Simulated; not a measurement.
Run report: La$_{2}$NiO$_{4}$, density-of-states calculation (part 2 of 2)

Continued. System: La$_{2}$NiO$_{4}$ (I4/mmm, 7 atoms in the cell). Method: DFT PBE, spin-orbit coupling, plane waves, PAW; cutoff 420 eV, 10×10×10 k-mesh, Gaussian smearing of 0.05 eV. The structure derives from an entry of the Crystallography Open Database.

Geometry of the input (Å; fractional positions):
```
-1.9257  1.9257  6.3936
1.9257  -1.9257  6.3936
1.9257  1.9257  -6.3936
La 0.3632  0.3632  0.0000
La 0.6368  0.6368  0.0000
Ni 0.0000  0.0000  0.0000
O  0.5000  0.0000  0.5000
O  0.0000  0.5000  0.5000
O  0.1803  0.1803  0.0000
O  0.8197  0.8197  0.0000
```

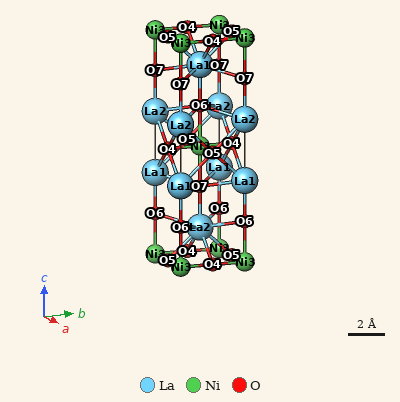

The structure as given in the input (ball-and-stick view of the cell 2 times as large as that of the calculation, set on its symmetry axes, seen slightly off an axis; atoms are numbered from 1 in the order of the input).

Output, continued:
```
--- Per-component energies (eV) ---
  E_band       = -311.425040
  E_kinetic    = 1364.214351
  E_local      = -7272.122110  (includes V_loc(G=0)·N_el)
  E_nonlocal   = 1027.075400
  E_hartree    = 3076.864028
  E_xc         = -659.697133
  E_vxc        = -782.543474  (∫ρ·V_xc dr)
  E_paw        = -13109.016260  (= ΣΔE_a)
  E_vpaw       = -801.791758  (= ΣTr[D̂ρ^β])
  E_aug_tail   = 0.010229  (compensation charges beyond the density's cutoff)
  E_ewald      = -5056.043923
  E_smearing   = -0.001488  (= −TS)
  E_closure    = -0.000000  (closes the sum)
  Σ components = -20628.716906   (vs F -20628.716906, Δ=0.00e0)
--- Forces (eV/Å), atoms counted from 1 ---
  atom   1  La     0.00000000     0.00000000    -0.02695516
  atom   2  La     0.00000000     0.00000000     0.02695516
  atom   3  Ni    -0.00000000     0.00000000     0.00000000
  atom   4  O      0.00000000     0.00000000     0.00000000
  atom   5  O     -0.00000000    -0.00000000     0.00000000
  atom   6  O      0.00000000     0.00000000     0.02035767
  atom   7  O      0.00000000     0.00000000    -0.02035767
  max |Σ_I F_I| component: 6.94e-18 eV/Å
--- Stress (GPa, compression-positive) ---
       -0.878324       0.000000       0.000000
        0.000000      -0.878324       0.000000
       -0.000000       0.000000       0.146527
  P = ⅓ Tr σ = -0.5367 GPa (-5.367 kbar)
--- Band table (eV; the first three rows and the last of 102) ---
  k-point 0: bands = ["-90.3334", "-89.4868", "-52.0035", "-51.7765", "-50.0882", "-49.7284", "-49.3810", "-49.1546", "-18.9940", "-18.9915", "-18.7971", "-18.7951", "-6.8663", "-6.8362", "-5.1712", "-5.0999", "-5.0365", "-4.9945", "-4.8731", "-4.8003", "-3.8305", "-3.8060", "-3.6299", "-3.6138", "-1.7295", "-1.7294", "-1.7054", "-1.7053", "-1.3571", "-1.3447", "-0.9089", "-0.8757", "7.5963", "7.6304", "7.6943", "7.7291", "8.1051", "8.1634", "8.5837", "8.8563", "8.8797", "8.8907", "9.8142", "9.8666", "9.9363", "9.9653", "9.9897", "9.9916", "10.0021", "10.0285", "10.7635", "10.8064", "10.8318", "10.8782", "11.0277", "11.1590", "11.2917", "11.3918", "11.4028", "11.5373", "11.7271", "11.8122", "11.9703", "12.0064", "12.8226", "13.4040", "14.4931", "14.4950", "15.3111", "15.3140", "15.3687", "15.3755", "15.8456", "15.8475", "15.9748", "16.0038", "16.0197", "16.0222"]
  k-point 1: bands = ["-90.3334", "-89.4868", "-52.0035", "-51.7765", "-50.0883", "-49.7285", "-49.3811", "-49.1546", "-18.9764", "-18.9739", "-18.7906", "-18.7886", "-6.7817", "-6.7521", "-5.3238", "-5.2641", "-5.1634", "-5.1289", "-4.9463", "-4.8841", "-3.7263", "-3.7228", "-3.5620", "-3.5583", "-1.7241", "-1.7228", "-1.6188", "-1.6166", "-1.3118", "-1.3001", "-0.9830", "-0.9524", "7.3836", "7.4291", "7.6858", "7.7511", "8.0213", "8.0773", "8.6728", "8.8636", "8.8938", "8.9745", "9.5346", "9.6065", "9.7688", "9.8235", "9.8407", "9.8725", "9.9114", "9.9261", "10.2670", "10.3327", "10.6572", "10.7403", "11.0359", "11.1814", "11.4094", "11.5057", "11.6230", "11.8170", "11.8358", "11.9606", "12.1328", "12.4476", "13.2173", "13.4820", "14.6946", "14.6981", "15.4153", "15.4240", "15.5203", "15.5217", "15.8588", "15.8609", "16.0162", "16.0190", "16.0283", "16.0296"]
  k-point 2: bands = ["-90.3334", "-89.4868", "-52.0036", "-51.7765", "-50.0884", "-49.7285", "-49.3812", "-49.1546", "-18.9305", "-18.9281", "-18.7740", "-18.7719", "-6.5581", "-6.5303", "-5.5801", "-5.5355", "-5.3877", "-5.3491", "-5.1095", "-5.0506", "-3.6677", "-3.6474", "-3.4634", "-3.4504", "-1.7758", "-1.7736", "-1.4764", "-1.4707", "-1.2945", "-1.2822", "-1.1028", "-1.1015", "6.8209", "6.8820", "7.6857", "7.8493", "7.9833", "8.0389", "8.4845", "8.6719", "8.8406", "8.8809", "9.0853", "9.3124", "9.5993", "9.6235", "9.6910", "9.6935", "9.7339", "9.7546", "9.7653", "9.8086", "10.5715", "10.6421", "10.8558", "10.9827", "11.8105", "11.9150", "11.9345", "12.1295", "12.2556", "12.3144", "12.3707", "13.3876", "13.6401", "14.0741", "15.1545", "15.1626", "15.4772", "15.4853", "15.7436", "15.7461", "15.8880", "15.8911", "16.0027", "16.0029", "16.0068", "16.0092"]
  k-point 101: bands = ["-90.3334", "-89.4868", "-52.0035", "-51.7765", "-50.0882", "-49.7285", "-49.3810", "-49.1546", "-18.8984", "-18.8963", "-18.8963", "-18.8938", "-6.8080", "-6.7765", "-5.4337", "-5.3733", "-5.0367", "-4.9947", "-4.5125", "-4.4211", "-3.8027", "-3.7800", "-3.7030", "-3.6908", "-1.9055", "-1.9051", "-1.5147", "-1.5144", "-1.3521", "-1.3252", "-1.1556", "-1.1419", "7.5576", "7.5905", "7.6320", "7.6654", "8.5967", "8.6454", "8.9308", "8.9424", "9.1688", "9.4794", "9.5185", "9.5427", "9.5772", "9.5822", "10.0159", "10.1375", "10.1919", "10.2577", "10.2828", "10.3442", "10.7235", "10.7637", "10.8369", "10.8775", "11.0303", "11.4432", "11.6428", "11.7398", "11.9256", "11.9598", "12.0755", "12.3007", "12.8169", "13.5764", "13.8313", "13.8313", "15.1264", "15.1688", "15.7183", "15.7234", "15.7958", "15.7960", "15.9164", "15.9168", "16.0151", "16.0176"]
--- Löwdin populations: 7 sites ---
  site symbol       q [e]
     0     La     10.1205
     1     La     10.1205
     2     Ni     16.9400
     3      O      6.6620
     4      O      6.6620
     5      O      6.6471
     6      O      6.6471
  spilling = 0.003138 (of n_electrons = 64.000000)
--- Occupation matrices: 2 shells (Löwdin-built; ε = 2.00e-2, provisional) ---
  La0 f_4F: site group C4v (4mm)
  La0 f_4F spinor Tr n = 0.2952  λ = 0.012 0.012 0.013 0.013 0.017 0.018 0.022 0.022 0.027 0.027 0.028 0.028 0.028 0.029  [14× z3 0.14 E3/2(0.57)]
  La1 f_4F: site group C4v (4mm)
  La1 f_4F spinor Tr n = 0.2952  λ = 0.012 0.012 0.013 0.013 0.017 0.018 0.022 0.022 0.027 0.027 0.028 0.028 0.028 0.029  [14× z3 0.14 E3/2(0.57)]
  Tr n, λ and their labels are of the run-group-symmetrised matrices; stabiliser: 32 of 32 elements of G0×{1,Θ} (closed), max defect 3.6e-3 at τ = 4.2e-3
```

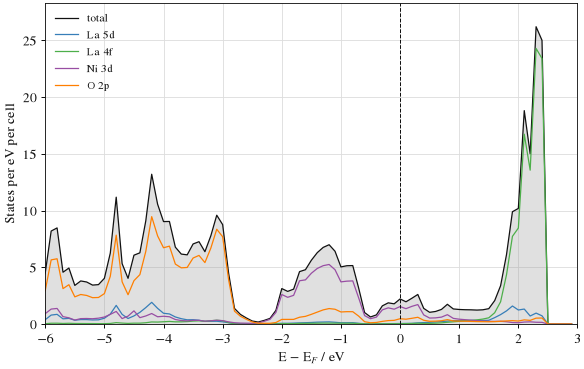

Density of states (projected on Löwdin-orthogonalised atomic shells), with energies from the Fermi level. There are states at the Fermi level: a metal at this level of theory.

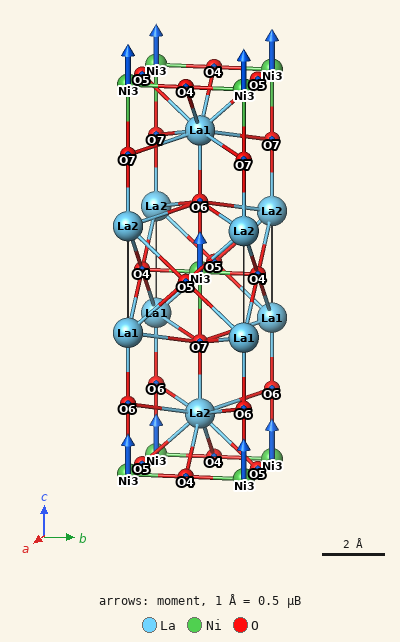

Magnetic moments of the sites as blue arrows (ball-and-stick view of the cell 2 times as large as that of the calculation, set on its symmetry axes, seen slightly off an axis; atoms are numbered from 1 in the order of the input); small moments hardly show. Site moments: Ni3 (0.67 μB); all 4 O atoms (0.07 μB). They are counted near the atoms and needn't add up to the moment of the cell.

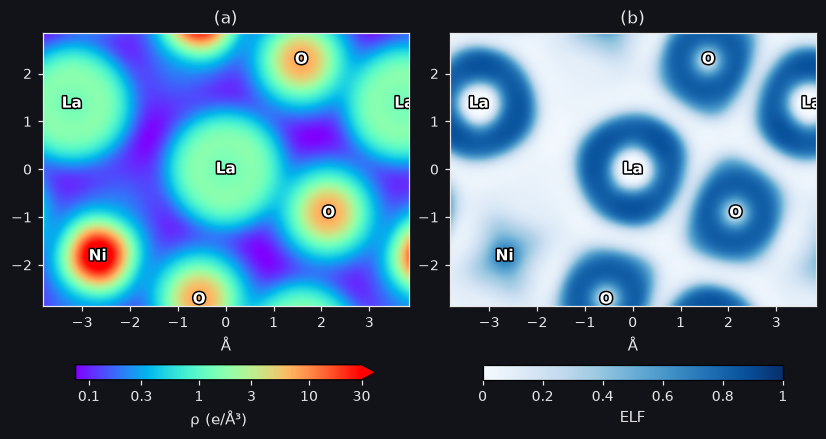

(a) valence pseudo-density; (b) ELF on the (11̄0) plane of the calculation cell. The section cuts through La, Ni and O sites. La–O (2.34 Å): ρ is about 0.54 e/Å³ halfway; the ELF is about 0.30 at the midpoint; a polar contact without a shared pair, in a metal. Away from the nuclei the density in this plane falls to 0.08 e/Å³ at its lowest. The strong features right at La and Ni lie inside the PAW spheres (semicore, d or f shells) and say nothing about bonding. The fields are those of the smooth PAW valence density.

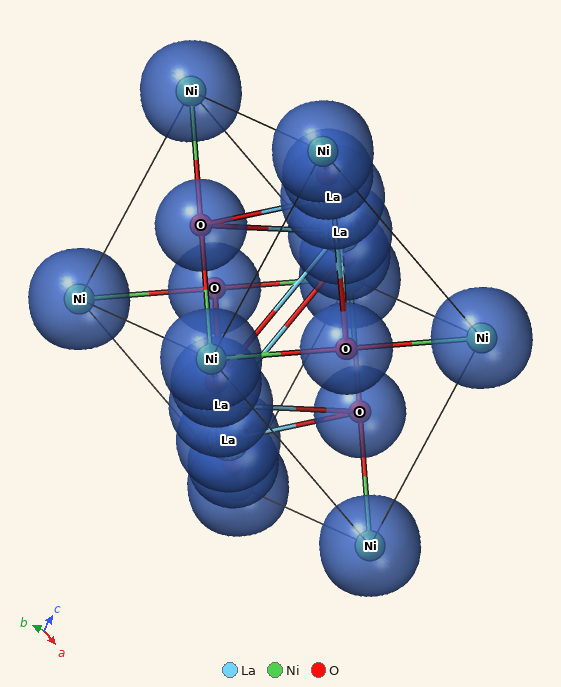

Isosurface of the valence charge density (pseudo) at 1.5 e/Å³ (blue), seen slightly off an axis. Sticks mark near contacts. The outline is the calculation cell. At this value the density breaks into separate islands; it holds about 55 % of the electrons treated as valence (semicore included). It is pinched off along the Ni–O (1.93 Å), La–O (2.34 Å) and La–O (2.60 Å) contacts. On the grid the lowest density along these lines, outside the cores, is 0.68 e/Å³ (Ni–O, 1.93 Å), 0.5 e/Å³ (La–O, 2.34 Å) and 0.28 e/Å³ (La–O, 2.60 Å).

Key numbers:

- outcome: converged
- space group (tolerance 0.01 Å): I4/mmm (139)
- electrons treated: 64
- free energy: −20628.7169 eV
- Fermi energy: 13.626 eV
- gap on the k-point mesh: none (metallic)
- net moment of the cell: 0.86 μB
- integrated absolute moment: 0.90 μB
- pressure: −0.54 GPa
- largest force (length of the vector): 0.027 eV/Å
- wall time: 74 s (CPU time 4.9 min)
- peak memory: 2 GiB

Warnings of the run: the SCF threshold is looser than advised for the printed stress.

Hardware: 4 threads of AMD EPYC 9R45 (Zen 5). The host was shared, and the program was a development build.
